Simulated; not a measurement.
# Run report: MgO, geometry relaxation (part 2 of 2)

Continued. System: MgO (P6₃mc, 8 atoms in the cell). Method: DFT PBE, scalar-relativistic, plane waves, PAW, PAW set soft_1, no spin polarisation; cutoff 420 eV, 9×9×4 k-mesh, Gaussian smearing of 0.02 eV. The structure derives from a Materials Project entry.

Geometry of the input (Å; fractional positions):
```
3.2506  0.0000  0.0000
-1.6253  2.8151  0.0000
0.0000  0.0000  10.3863
Mg 0.3333  0.6667  0.9697
Mg 0.0000  0.0000  0.2210
Mg 0.0000  0.0000  0.7210
Mg 0.6667  0.3333  0.4697
O  0.3333  0.6667  0.7798
O  0.0000  0.0000  0.5295
O  0.0000  0.0000  0.0295
O  0.6667  0.3333  0.2798
```

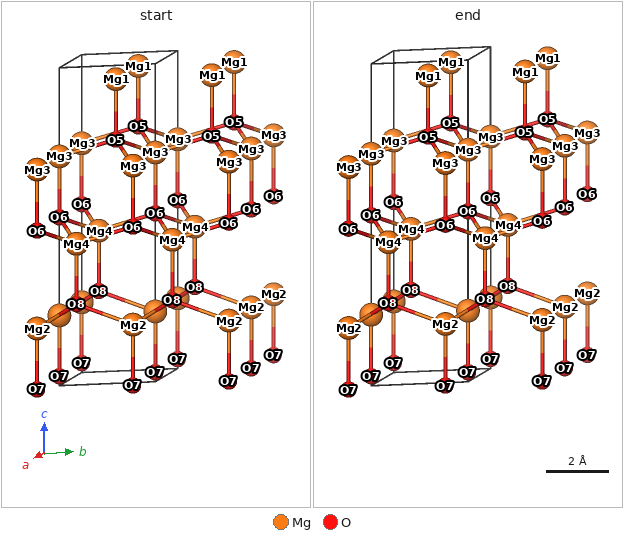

*Before (left) and after (right) the relaxation, at one scale (ball-and-stick view of the cell of the calculation, repeated 2 × 2 × 1, seen slightly off an axis).*

The atoms keep their places relative to the cell (all moves are under 0.005 Å). Cell: a = b 3.251 → 3.280 Å (+0.9 %), c 10.386 → 10.515 Å (+1.2 %). Volume +3.1 %. Among the contacts that change: Mg2–O7 1.989 → 2.010 Å, Mg1–O5 1.972 → 1.992 Å, Mg1–O7 1.977 → 1.997 Å. The space group stays P6_3mc (No. 186). After 4 geometry steps the energy has fallen by 33.1 meV per cell of the calculation. The largest force component goes from 0.0056 to under 0.0001 eV/Å. The pressure goes from 3.70 to 0.00 GPa. 1 further SCF at an unchanged geometry re-selected the plane-wave basis for the new cell. The energy change given includes the shifts at the re-selections in mid-walk, which come without any move. A last SCF at the same geometry on a re-selected plane-wave basis shifts the energy by −0.2 meV per cell of the calculation. (Atoms are counted from 1 in the order of the input.)

```
basis re-selected at this cell: Δ(F+E_penalty+E_count) = -1.881e-4 eV, ΔP = +0.002 GPa vs the last step (what re-selecting the basis moved, of the pressure what is left beyond the Pulay correction that the steps carried, after the strain that the cell walked since its last selection, with what the two solves' SCF thresholds leave and, on support functions, any second-order correction that the steps lacked; it is no measure of the basis error at this ecutwfc). This SCF's stress stands 6.06e-3 GPa from its target on what of the cell is left free (relax.cell.stress_tol is 5.00e-2 GPa) and its largest allowed force component is 5.10e-5 eV/Å (relax.f_tol is 5.00e-3 eV/Å): within both
SCF converged after 7 iterations
Free energy (F): -9975.865864 eV
Harris-Foulkes:  -9975.865864 eV  (|F-HF|=3.64e-12)
Internal energy: -9975.865864 eV  (E = F + TS)
E sigma→0 (E₀):  -9975.865864 eV
Fermi energy:    6.162021 eV
--- Per-component energies (eV) ---
  E_band       = -1365.053695
  E_kinetic    = 965.029296
  E_local      = -7903.720069  (includes V_loc(G=0)·N_el)
  E_nonlocal   = 988.232906
  E_hartree    = 2718.940389
  E_xc         = -398.821722
  E_vxc        = -510.473719  (∫ρ·V_xc dr)
  E_paw        = -1852.638532  (= ΣΔE_a)
  E_vpaw       = -342.005712  (= ΣTr[D̂ρ^β])
  E_aug_tail   = 0.002736  (compensation charges beyond the density's cutoff)
  E_ewald      = -4492.890869
  E_smearing   = -0.000000  (= −TS)
  E_closure    = 0.000000  (closes the sum)
  Σ components = -9975.865864   (vs F -9975.865864, Δ=0.00e0)
--- Forces (eV/Å), atoms counted from 1 ---
  atom   1  Mg     0.00000000    -0.00000000     0.00000169
  atom   2  Mg    -0.00000000    -0.00000000     0.00000106
  atom   3  Mg     0.00000000     0.00000000     0.00000106
  atom   4  Mg     0.00000000     0.00000000     0.00000169
  atom   5  O     -0.00000000    -0.00000000     0.00004502
  atom   6  O     -0.00000000    -0.00000000    -0.00005210
  atom   7  O      0.00000000     0.00000000    -0.00005210
  atom   8  O     -0.00000000     0.00000000     0.00004502
  max |Σ_I F_I| component: 8.65e-6 eV/Å
--- Stress (GPa, compression-positive) ---
        0.002978       0.000000       0.000000
        0.000000       0.002978      -0.000000
        0.000000      -0.000000       0.006061
  P = ⅓ Tr σ = 0.0040 GPa (0.040 kbar)
--- Band table (eV; the first three rows and the last of 36) ---
  k-point 0: bands = ["-67.3069", "-67.3067", "-67.2994", "-67.2991", "-34.0910", "-34.0747", "-34.0689", "-34.0554", "-34.0554", "-34.0544", "-34.0544", "-34.0523", "-34.0467", "-34.0467", "-34.0458", "-34.0458", "-11.4635", "-11.1448", "-11.1314", "-10.7893", "1.4320", "2.5698", "2.6274", "4.1033", "4.1033", "4.1998", "4.1998", "4.2213", "4.2213", "4.3215", "4.3215", "4.4303", "7.8937", "10.1983", "10.3105", "12.9228", "14.0988", "17.0913", "17.5421", "18.7549"]
  k-point 1: bands = ["-67.3069", "-67.3067", "-67.2994", "-67.2992", "-34.0896", "-34.0796", "-34.0639", "-34.0552", "-34.0552", "-34.0546", "-34.0546", "-34.0538", "-34.0466", "-34.0466", "-34.0459", "-34.0459", "-11.4394", "-11.2653", "-11.0075", "-10.8168", "1.5113", "2.1141", "3.1596", "4.1112", "4.1112", "4.1678", "4.1678", "4.2244", "4.2537", "4.2537", "4.3130", "4.3130", "8.1323", "9.4583", "11.0513", "12.5221", "14.5302", "16.2533", "18.4551", "18.8215"]
  k-point 2: bands = ["-67.3068", "-67.3068", "-67.2993", "-67.2993", "-34.0855", "-34.0855", "-34.0579", "-34.0579", "-34.0549", "-34.0549", "-34.0549", "-34.0549", "-34.0462", "-34.0462", "-34.0462", "-34.0462", "-11.3704", "-11.3704", "-10.8941", "-10.8941", "1.7438", "1.7438", "3.7374", "3.7374", "4.1339", "4.1339", "4.1339", "4.1339", "4.2889", "4.2889", "4.2889", "4.2889", "8.7169", "8.7169", "11.8184", "11.8184", "15.3278", "15.3278", "19.0113", "19.0113"]
  k-point 35: bands = ["-67.3048", "-67.3048", "-67.2976", "-67.2976", "-34.0815", "-34.0815", "-34.0786", "-34.0786", "-34.0711", "-34.0711", "-34.0625", "-34.0625", "-34.0611", "-34.0611", "-34.0585", "-34.0585", "-10.6753", "-10.6753", "-10.6714", "-10.6714", "2.1392", "2.1392", "2.4125", "2.4125", "2.7075", "2.7075", "2.8947", "2.8947", "3.8701", "3.8701", "3.9207", "3.9207", "12.3281", "12.3281", "12.9276", "12.9276", "14.4257", "14.4257", "15.0831", "15.0831"]
--- Relaxed structure (5 steps of the walk, 5 accepted, 2 SCFs on fresh bases) ---
  F+E_penalty+E_count = -9975.86586445 eV   max|allowed force component| = 5.102e-5 eV/Å   (the final SCF, on the basis selected at the relaxed cell)
  cell:  # Å, volume = 97.9884 Å³
    - [3.2803754002269705, 0.0, -1.714774669446484e-35]
    - [-1.6401877001134852, 2.8408884305461015, -6.250425215356341e-34]
    - [-5.479068690913915e-35, -2.3377359747899368e-33, 10.514705623811787]
  atoms:
    - { symbol: Mg, position: [0.33333333333333337, 0.6666666666666667, 0.969479181116157] }
    - { symbol: Mg, position: [2.8530453108826506e-34, 2.0524299994139328e-34, 0.2208070584683252] }
    - { symbol: Mg, position: [-2.1741314134694105e-35, -2.508525554839253e-34, 0.7208070584683254] }
    - { symbol: Mg, position: [0.6666666666666667, 0.33333333333333337, 0.46947918111615705] }
    - { symbol: O, position: [0.33333333333333337, 0.6666666666666667, 0.7800540723036525] }
    - { symbol: O, position: [1.712806422319354e-34, -2.280477777126599e-35, 0.5296578681118654] }
    - { symbol: O, position: [-3.0270776282986366e-34, -2.2804777771265938e-35, 0.029657868111865267] }
    - { symbol: O, position: [0.6666666666666667, 0.33333333333333337, 0.2800540723036525] }
```

Trajectory as extended XYZ (Å, eV, eV/Å), 7 frames, from step=1 to step=7:
```
8
Lattice="3.2506 0.0000 0.0000 -1.6253 2.8151 0.0000 0.0000 0.0000 10.3863" Properties=species:S:1:pos:R:3:forces:R:3 step=1 energy=-9975.83253 pressure_GPa=3.70
Mg    0.0000    1.8767   10.0712    0.0000   0.0000   0.0056
Mg    0.0000    0.0000    2.2954    0.0000   0.0000   0.0027
Mg    0.0000    0.0000    7.4886    0.0000   0.0000   0.0027
Mg    1.6253    0.9384    4.8781    0.0000   0.0000   0.0056
O     0.0000    1.8767    8.0997    0.0000   0.0000  -0.0047
O     0.0000    0.0000    5.4995    0.0000   0.0000  -0.0036
O     0.0000    0.0000    0.3063    0.0000   0.0000  -0.0036
O     1.6253    0.9384    2.9065    0.0000   0.0000  -0.0047
8
Lattice="3.2632 0.0000 0.0000 -1.6316 2.8260 0.0000 0.0000 0.0000 10.4453" Properties=species:S:1:pos:R:3:forces:R:3 step=2 energy=-9975.85295 pressure_GPa=1.98
Mg    0.0000    1.8840   10.1274    0.0000   0.0000   0.0038
Mg    0.0000    0.0000    2.3075    0.0000   0.0000  -0.0033
Mg    0.0000    0.0000    7.5302    0.0000   0.0000  -0.0033
Mg    1.6316    0.9420    4.9047    0.0000   0.0000   0.0038
O     0.0000    1.8840    8.1468    0.0000   0.0000  -0.0012
O     0.0000    0.0000    5.5316    0.0000   0.0000   0.0008
O     0.0000    0.0000    0.3089    0.0000   0.0000   0.0008
O     1.6316    0.9420    2.9242    0.0000   0.0000  -0.0012
8
Lattice="3.2786 0.0000 0.0000 -1.6393 2.8394 0.0000 0.0000 0.0000 10.5092" Properties=species:S:1:pos:R:3:forces:R:3 step=3 energy=-9975.85990 pressure_GPa=0.08
Mg    0.0000    1.8929   10.1885    0.0000   0.0000   0.0000
Mg    0.0000    0.0000    2.3204    0.0000   0.0000   0.0013
Mg    0.0000    0.0000    7.5751    0.0000   0.0000   0.0013
Mg    1.6393    0.9465    4.9339    0.0000   0.0000   0.0000
O     0.0000    1.8929    8.1978    0.0000   0.0000  -0.0011
O     0.0000    0.0000    5.5663    0.0000   0.0000  -0.0003
O     0.0000    0.0000    0.3117    0.0000   0.0000  -0.0003
O     1.6393    0.9465    2.9432    0.0000   0.0000  -0.0011
8
Lattice="3.2797 0.0000 0.0000 -1.6398 2.8403 0.0000 0.0000 0.0000 10.5092" Properties=species:S:1:pos:R:3:forces:R:3 step=4 energy=-9975.85981 pressure_GPa=-0.00
Mg    0.0000    1.8935   10.1887    0.0000   0.0000  -0.0011
Mg    0.0000    0.0000    2.3208    0.0000   0.0000  -0.0010
Mg    0.0000    0.0000    7.5754    0.0000   0.0000  -0.0010
Mg    1.6398    0.9468    4.9341    0.0000   0.0000  -0.0011
O     0.0000    1.8935    8.1975    0.0000   0.0000   0.0011
O     0.0000    0.0000    5.5661    0.0000   0.0000   0.0010
O     0.0000    0.0000    0.3114    0.0000   0.0000   0.0010
O     1.6398    0.9468    2.9429    0.0000   0.0000   0.0011
8
Lattice="3.2797 0.0000 0.0000 -1.6398 2.8403 0.0000 0.0000 0.0000 10.5092" Properties=species:S:1:pos:R:3:forces:R:3 step=5 energy=-9975.86580 pressure_GPa=0.11
Mg    0.0000    1.8935   10.1887    0.0000   0.0000  -0.0012
Mg    0.0000    0.0000    2.3208    0.0000   0.0000  -0.0010
Mg    0.0000    0.0000    7.5754    0.0000   0.0000  -0.0010
Mg    1.6398    0.9468    4.9341    0.0000   0.0000  -0.0012
O     0.0000    1.8935    8.1975    0.0000   0.0000   0.0011
O     0.0000    0.0000    5.5661    0.0000   0.0000   0.0010
O     0.0000    0.0000    0.3114    0.0000   0.0000   0.0010
O     1.6398    0.9468    2.9429    0.0000   0.0000   0.0011
8
Lattice="3.2804 0.0000 0.0000 -1.6402 2.8409 0.0000 0.0000 0.0000 10.5147" Properties=species:S:1:pos:R:3:forces:R:3 step=6 energy=-9975.86568 pressure_GPa=0.00
Mg    0.0000    1.8939   10.1938    0.0000   0.0000   0.0000
Mg    0.0000    0.0000    2.3217    0.0000   0.0000   0.0000
Mg    0.0000    0.0000    7.5791    0.0000   0.0000   0.0000
Mg    1.6402    0.9470    4.9364    0.0000   0.0000   0.0000
O     0.0000    1.8939    8.2020    0.0000   0.0000   0.0000
O     0.0000    0.0000    5.5692    0.0000   0.0000   0.0000
O     0.0000    0.0000    0.3118    0.0000   0.0000   0.0000
O     1.6402    0.9470    2.9447    0.0000   0.0000   0.0000
8
Lattice="3.2804 0.0000 0.0000 -1.6402 2.8409 0.0000 0.0000 0.0000 10.5147" Properties=species:S:1:pos:R:3:forces:R:3 step=7 energy=-9975.86586 pressure_GPa=0.00
Mg    0.0000    1.8939   10.1938    0.0000   0.0000   0.0000
Mg    0.0000    0.0000    2.3217    0.0000   0.0000   0.0000
Mg    0.0000    0.0000    7.5791    0.0000   0.0000   0.0000
Mg    1.6402    0.9470    4.9364    0.0000   0.0000   0.0000
O     0.0000    1.8939    8.2020    0.0000   0.0000   0.0000
O     0.0000    0.0000    5.5692    0.0000   0.0000  -0.0001
O     0.0000    0.0000    0.3118    0.0000   0.0000  -0.0001
O     1.6402    0.9470    2.9447    0.0000   0.0000   0.0000
```

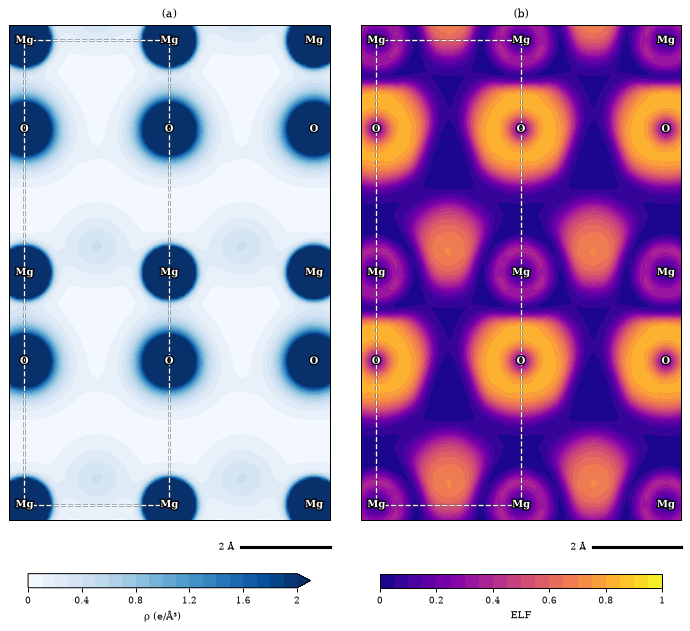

*(a) valence pseudo-density; (b) ELF on the (010) plane of the conventional cell.*

Atoms in the plane: Mg and O. Mg–O (2.01 Å): ρ is about 0.43 e/Å³ halfway; the ELF is about 0.40 at the midpoint. Away from the nuclei the density in this plane falls to 0.04 e/Å³ at its lowest. The fields are those of the smooth PAW valence density.

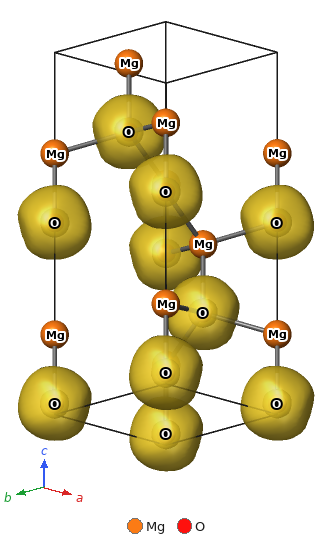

*Isosurface of the electron localisation function at 0.7 (yellow), seen at an oblique angle. Only the valence region is drawn (cores and ρ < 0.01 e/Å³ removed). Sticks mark near contacts. The outline is the cell set on symmetry axes.*

Values along some short contacts: Mg–O (1.99 Å): the ELF is about 0.40 at the midpoint.

Summary:

```json
{"quantity": "outcome", "value": "converged"}
{"quantity": "space group (tolerance 0.01 Å)", "value": "P6₃mc (186)"}
{"quantity": "electrons treated", "value": "64"}
{"quantity": "free energy", "value": "−9975.8659 eV"}
{"quantity": "Fermi energy", "value": "6.162 eV"}
{"quantity": "gap on the k-point mesh", "value": "3.46 eV"}
{"quantity": "pressure", "value": "0.00 GPa"}
{"quantity": "final volume", "value": "97.99 Å³"}
{"quantity": "largest force (length of the vector) at the end", "value": "under 0.001 eV/Å"}
{"quantity": "final cell", "value": "a = 3.280 Å, b = 3.280 Å, c = 10.515 Å, α = 90.00°, β = 90.00°, γ = 120.00°"}
{"quantity": "wall time", "value": "79 s (CPU time 2.6 min)"}
{"quantity": "peak memory", "value": "0.39 GiB"}
```

Hardware used: 2 threads of Arm Neoverse N1. The host was shared with other jobs. The program was a development build.
